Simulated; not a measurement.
AlNi₃

```
Ni Al
1.0
     3.56942    0.00000    0.00000
     0.00000    3.56942    0.00000
     0.00000    0.00000    3.56942
Ni Al
3 1
Direct
  0.50000 0.50000 0.00000
  0.50000 0.00000 0.50000
  0.00000 0.50000 0.50000
  0.00000 0.00000 0.00000
```

Space group Pm-3m; a structure from a database of computed crystals, not necessarily the ambient phase; computed pressure about −7 GPa in this cell; spin-polarised.

Theory: Kohn-Sham DFT of a periodic cell, r2SCAN, built-in PAW.

The density is the valence pseudo-density of a PAW calculation; it isn't the true density close to the nuclei.

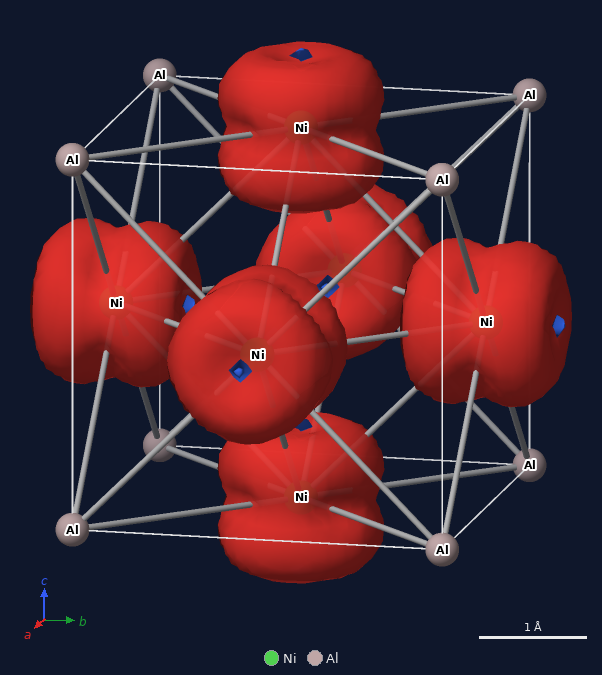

Figure 1. Isosurfaces of the magnetisation density (up minus down) at +0.015 (red) and −0.015 e/Å³ (blue), seen slightly off an axis. Sticks mark near contacts.

Describe the spin distribution.

The spin density sits on Ni: +0.4 μB (×3) in one cell of 4 atoms: parallel moments (a ferromagnetic arrangement) in this solution. The cell of the calculation (4 atoms) carries 0.9 μB of net spin moment.

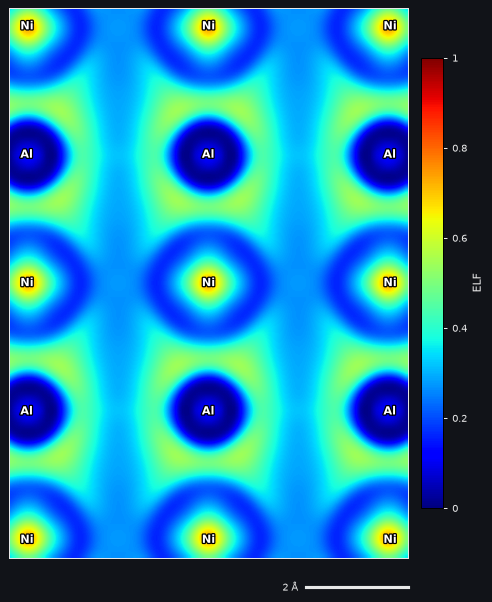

Figure 2. ELF on the (110) plane of the conventional cell.

Interpret the plot.

- Atoms in the plane: Ni and Al.
- Al–Ni (2.52 Å): the ELF is about 0.40 at the midpoint.
- The features right at Ni lie inside the PAW spheres, where the map follows smoothed inner orbitals and isn't to be read closely.

Does the calculation make it a metal, or give it a gap?

It has no gap at the Fermi level at this level of theory.

The r2SCAN single point behind this (4 atoms in its input) took 20 s of wall time on 2 threads of AMD EPYC 7R43 (Zen 3), with a peak memory of 0.57 GiB. Command: `dft run input.yaml --threads 2 --pin off --max-ram 5632MiB --backend cpu --events-out ev --progress --plain --runs-dir out`. The host was shared, so the time is rough. The program was a development build.
